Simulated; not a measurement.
# BN (slab): what the fields show

```
B N
1.0
     2.50876    0.00000    0.00000
    -1.25438    2.12920    0.00000
     0.00000    0.00000   26.00000
B N
1 1
Direct
  0.00081 0.00162 0.50000
  0.66586 0.33171 0.50000
```

Changed on purpose from its base cell (strain along y -0.020, atoms relaxed).

These are results of an electronic-structure code, DFT PBE+D3(BJ), scalar-relativistic, plane waves, PAW, not measurements.

The density is the valence pseudo-density of a PAW calculation; it isn't the true density close to the nuclei.

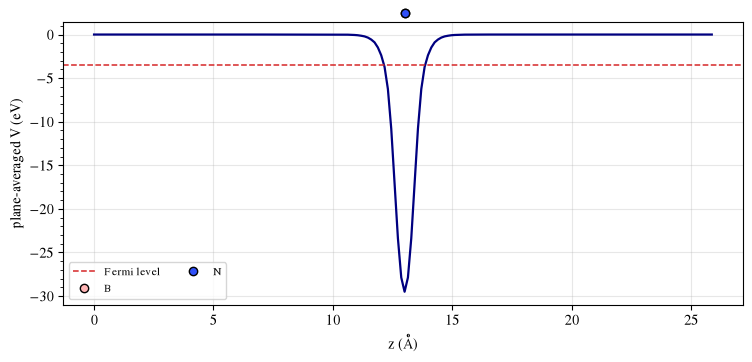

Figure 1. Plane average of the electrostatic potential energy of an electron across the slab. Circles mark the heights of the atoms.

> How far above the Fermi level of the calculation is the vacuum level?

3.4 eV. The slab has a gap, so where the Fermi level lies in it, or at its edge, is a convention, and this isn't a work function in the metallic sense.

> What are the slab's thickness and the vacuum gap?

The outermost nuclei are 0.0 Å apart, in 1 atomic plane; the rest of the cell's height, 26.0 Å, is vacuum.

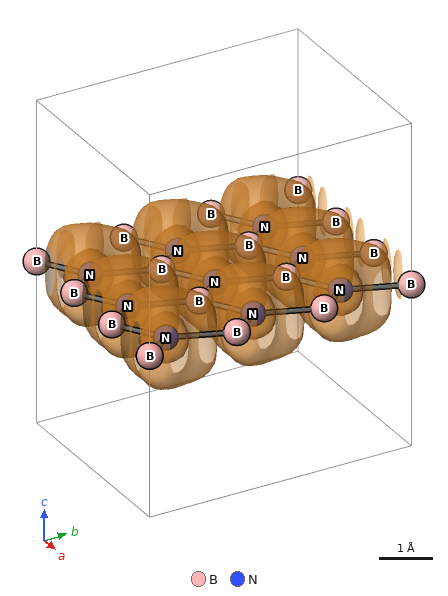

Figure 2. Isosurface of the ELF at 0.7 (orange), seen slightly off an axis. Only the valence region is drawn (cores and ρ < 0.01 e/Å³ removed). Sticks mark near contacts.

> What do the ELF domains correspond to?

The surface consists of one region on N in which the atom's valence shell and bonds are merged, counted in one cell of 2 atoms. Counts are for one cell; the picture repeats the cell along the surface. Along the contacts the grid gives the following. B–N (1.43 Å): the ELF peaks at about 0.95 between the atoms; a polar covalent bond.

Run time: the PBE+D3(BJ) relaxation behind this (2 atoms in its input) took 25 s on one thread (processor not recorded). The command was `dft run input.yaml --threads 1 --pin off --max-ram 3072MiB --backend cpu --events-out ev --progress --plain --runs-dir out`. The program was a development build.
